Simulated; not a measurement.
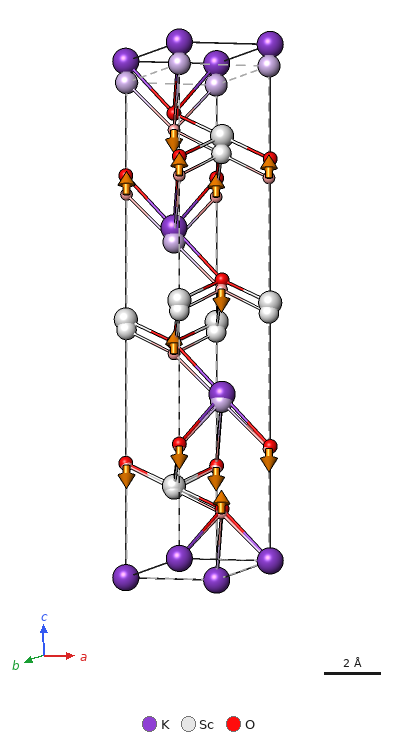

A symmetric starting cell of KScO2, drawn pale, and a changed version of it, drawn solid. The orange arrows show how the atoms are displaced (without the part that the change of the cell carries along), magnified 10 times. Besides, the cell is strained by +4.4 % along c and +1.4 % across it (volume +7.2 %). The picture is a ball-and-stick view of the conventional cell (3 times the calculation's cell), seen from a free direction. Lengths and directions refer to the drawn axes.

These are results of DFT PBE, scalar-relativistic, plane waves, PAW, not measurements. Set-up: plane-wave cutoff 420 eV; k-point mesh 9 × 9 × 9; occupations gaussian; smearing width 0.02 eV; no spin polarisation.

Describe the displacements and the computed response.

Answer. The O atoms are displaced by 0.09 Å relative to the cell. No relaxation follows. The starting cell wasn't computed here and needn't be at equilibrium, so pressure and forces aren't due to the change alone. The pressure is −1.9 GPa (not all of it need come from the change, since the unchanged cell can be under pressure at this level too). The principal stresses (compression positive) are −4.0 GPa along c and −0.9 GPa across it. The largest forces, 0.78 eV/Å, act on 2 O atoms of the calculation's cell. The forces point straight back along the displacements (cosine −1.00). Among the bonded contacts that change: K–O 2.705 → 2.850 Å. The space group stays R-3m (No. 166).

The PBE single point behind this (4 atoms in its input) took 2.4 s of wall time on one thread (processor not recorded). The program was a development build.
